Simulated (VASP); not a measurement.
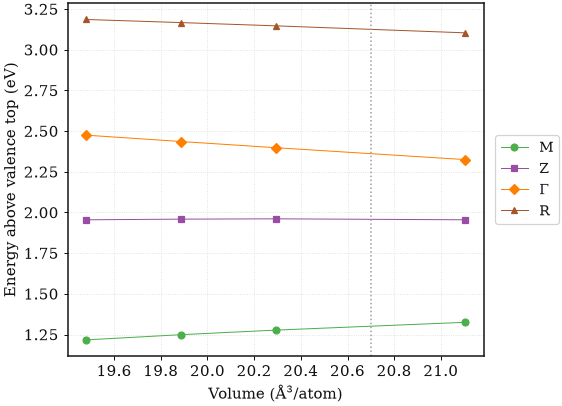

Lowest conduction level at each named k point, counted from the valence-band top at Γ. One run is left out (dotted line).

System: PbO, space group P4/nmm (No. 129), 4 atoms in the cell. The cell is scaled at fixed shape and fractional positions. At 20.29 Å³/atom, a = 4.034 Å, c = 4.988 Å (tetragonal axes). Level of theory: PBE with D3(BJ) dispersion, VASP PAW PBE potentials, release 64 (Pb_d, O), no spin polarisation, no spin-orbit coupling, 6×6×6 k mesh, 520 eV cutoff, Gaussian smearing of 0.02 eV; code VASP 6.6.1.

```csv
volume,M (eV),Z (eV),Γ (eV),R (eV),pressure (GPa)
19.48 Å³/atom,1.22,1.96,2.48,3.19,3.5
19.89 Å³/atom,1.25,1.96,2.44,3.17,1.7
20.29 Å³/atom,1.28,1.96,2.40,3.15,0.0
21.10 Å³/atom,1.33,1.96,2.33,3.10,−2.8
```

> What does the missing run, at 20.70 Å³/atom, give?

Fits through the other points against the logarithm of the volume give 1.30 eV at M, 1.96 eV at Z, 2.36 eV at Γ and 3.13 eV at R (straight lines). The run itself gives 1.30, 1.96, 2.36 and 3.13 eV, within 0.01 eV of the estimates.

Spin-orbit coupling is left out, which matters for Pb.

Timing: 5 timed runs behind this (PBE+D3(BJ) equation of state; inputs of 4 atoms) took 32 to 40 s of wall time each (median 39 s), on 2 MPI ranks of Intel Xeon Platinum 8259CL (Skylake/Cascade Lake). Launch command: `mpirun -np 2 vasp_std > vasp.out`. The hosts were shared with other jobs, which can slow a run.
